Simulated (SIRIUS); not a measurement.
## HfOs: 7 runs along one coordinate

System: HfOs (2 atoms in the cell).
Method: Kohn-Sham DFT of a periodic cell, PBE, dojo-sr-pbe-0.4.1-standard, no spin polarisation (SIRIUS 7.10.0).

The 7 runs differ only in the geometry, by an even scaling of the cell at fixed fractional positions. The structure derives from an entry of the Crystallography Open Database.

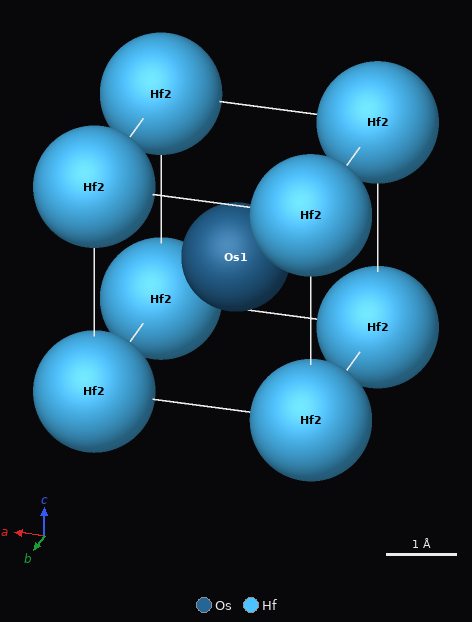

Figure 1. The structure of run 4 (spheres-only view of the cell of the calculation, seen at an oblique angle; atoms are numbered from 1 in the order of the input).

## Input of run 4
```
{
  "control": {
    "processing_unit": "cpu",
    "verbosity": 2,
    "num_bands_to_print": 22,
    "print_forces": true,
    "print_stress": true
  },
  "parameters": {
    "electronic_structure_method": "pseudopotential",
    "xc_functionals": ["XC_GGA_X_PBE", "XC_GGA_C_PBE"],
    "gk_cutoff": 8.7,
    "pw_cutoff": 17.4,
    "ngridk": [8, 8, 8],
    "shiftk": [0, 0, 0],
    "smearing": "fermi_dirac",
    "smearing_width": 0.0018374661,
    "num_bands": 22,
    "num_mag_dims": 0,
    "num_dft_iter": 100,
    "energy_tol": 1e-08,
    "density_tol": 1e-06
  },
  "iterative_solver": {
    "type": "davidson",
    "min_tolerance": 1e-10
  },
  "mixer": {
    "type": "anderson",
    "beta": 0.7,
    "max_history": 8
  },
  "settings": {
    "tol_ne": 1e-10
  },
  "unit_cell": {
    "lattice_vectors": [
      [6.120822917663, 0.0, 0.0],
      [0.0, 6.120822917663, 0.0],
      [0.0, 0.0, 6.120822917663]
    ],
    "atom_coordinate_units": "lattice",
    "atom_types": ["Os", "Hf"],
    "atom_files": {
      "Os": "Os.json",
      "Hf": "Hf.json"
    },
    "atoms": {
      "Os": [
        [0.5, 0.5, 0.5]
      ],
      "Hf": [
        [0.0, 0.0, 0.0]
      ]
    }
  }
}
```

Command:
```bash
upf_to_json Os.upf
upf_to_json Hf.upf
OMP_NUM_THREADS=1 sirius.scf --input=sirius.json --output=out.json --task=0
```

Lattice vectors (Å) and fractional positions of run 4:
```
   3.239000    0.000000    0.000000
   0.000000    3.239000    0.000000
   0.000000    0.000000    3.239000
Os  0.500000  0.500000  0.500000
Hf  0.000000  0.000000  0.000000
```

Run 5 differs from it as follows:
```diff
-      [6.120822917663, 0.0, 0.0],
-      [0.0, 6.120822917663, 0.0],
-      [0.0, 0.0, 6.120822917663]
+      [6.161359350181, 0.0, 0.0],
+      [0.0, 6.161359350181, 0.0],
+      [0.0, 0.0, 6.161359350181]
```

## Results, with one run withheld

| run | volume per atom (Å³) | free energy per atom, from the lowest run given (meV) | pressure (GPa) |
| --- | --- | --- | --- |
| 1 | 15.971 | 78.75 | 21.17 |
| 2 | 16.311 | 40.44 | 15.04 |
| 3 | 16.651 | 14.55 | 9.44 |
| 4 | 16.990 | 0.00 | 4.34 |
| 5 | 17.330 | ? | ? |
| 6 | 17.670 | 0.72 | −4.39 |
| 7 | 18.010 | 14.03 | −8.11 |

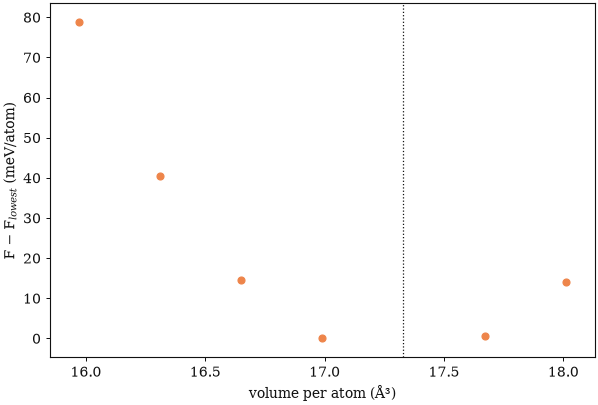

Figure 2. Free energy per atom of the runs given; the dotted line marks run 5.

Estimate the energy of run 5 from the others.

A cubic polynomial in V^(−2/3) (the Birch–Murnaghan form), fitted to the 6 runs given, misses them by at most 0.04 meV per atom. With x = V^(−2/3) − 0.15180 Å⁻², it reads F = 2.5784 + 5786.4 x + 1.2184e+06 x² + 1.0648e+05 x³ (meV per atom). At run 5 it gives −4.28 meV per atom, and the run itself gives −4.27. The slope of the fit gives a pressure −dF/dV of −0.22 GPa there, and the run prints −0.26 GPa. The fit has its minimum at 17.313 Å³ per atom, where V d²F/dV² gives 224 GPa: the bulk modulus at this level, since symmetry fixes the shape and the positions.

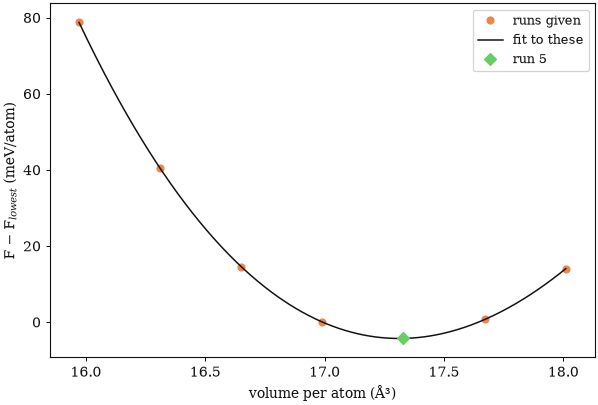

Figure 3. The fit and the withheld run.

## Some lines of the output (run 5)
```
[...]
[find] Total energy                   :    -157.65276767 (Ha),    -315.30553534 (Ry)
[find] Free energy (E-TS)             :    -157.65286027 (Ha),    -315.30572054 (Ry)
[find] Efermi                         :       0.73782745
[find] Total energy                   :    -157.65276768 (Ha),    -315.30553535 (Ry)
[find] Free energy (E-TS)             :    -157.65286028 (Ha),    -315.30572055 (Ry)
[find] Efermi                         :       0.73782624
[find] Total energy                   :    -157.65276768 (Ha),    -315.30553536 (Ry)
[find] Free energy (E-TS)             :    -157.65286028 (Ha),    -315.30572056 (Ry)
[find] Efermi                         :       0.73782652
[find] Efermi                         :       0.73782650
[find] Efermi                         :       0.73782654
[find] Efermi                         :       0.73782659
[find] Efermi                         :       0.73782657
[find] Efermi                         :       0.73782658
```

Notes: Spin–orbit coupling is left out, which matters for Hf and Os.

Timing: 7 timed runs behind this (PBE single point; inputs of 2 atoms) needed 62 to 73 s of wall time each (median 70 s), on one thread of Arm Neoverse V1. The hosts were shared with other jobs, which can slow a run.
